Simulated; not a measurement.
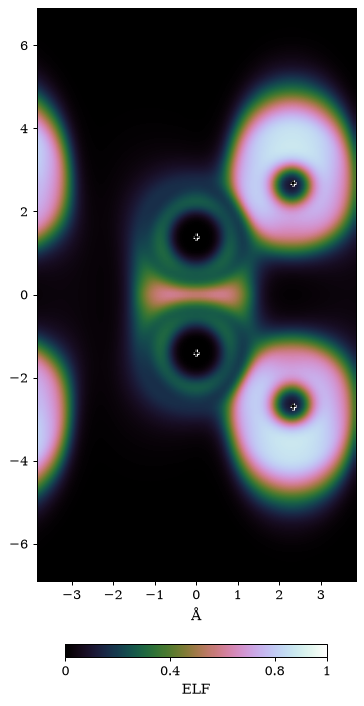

The ELF on a plane through atoms (crosses mark nuclei in the plane).

Method: DFT PBE+D3(BJ), scalar-relativistic, plane waves, PAW.

Candidates:
A. ZnMo$_{16}$ (slab), a = 5.42 Å, b = 5.42 Å, c = 25.64 Å, α = 90.00°, β = 90.00°, γ = 109.47°. Relaxed with some atoms or directions held in place (force components of up to 0.5 eV/Å remain); computed without spin polarisation.
B. Mo (slab), a = 5.42 Å, b = 5.42 Å, c = 23.64 Å, α = 90.00°, β = 90.00°, γ = 109.47°. Relaxed with some atoms or directions held in place (force components of up to 0.5 eV/Å remain); computed without spin polarisation.
C. InSe (slab), a = 4.03 Å, b = 4.03 Å, c = 34.00 Å, α = 90.00°, β = 90.00°, γ = 120.00°. 

Q: Which system is this?

A: Candidate C: InSe on the (110) plane of the calculation cell, a cut from vacuum to vacuum, which holds In and Se. In–Se (2.66 Å): the ELF is about 0.50 at the midpoint. In–In (2.80 Å): the ELF reaches about 0.55 near the midpoint.

Time and hardware: 3 timed runs behind this (inputs of 4 to 17 atoms) needed 1.9 to 10 min of wall time each, on 2 threads of AMD EPYC 7R43 (Zen 3) or Intel Xeon Platinum 8259CL (Skylake/Cascade Lake). The hosts were shared, and the program was a development build.
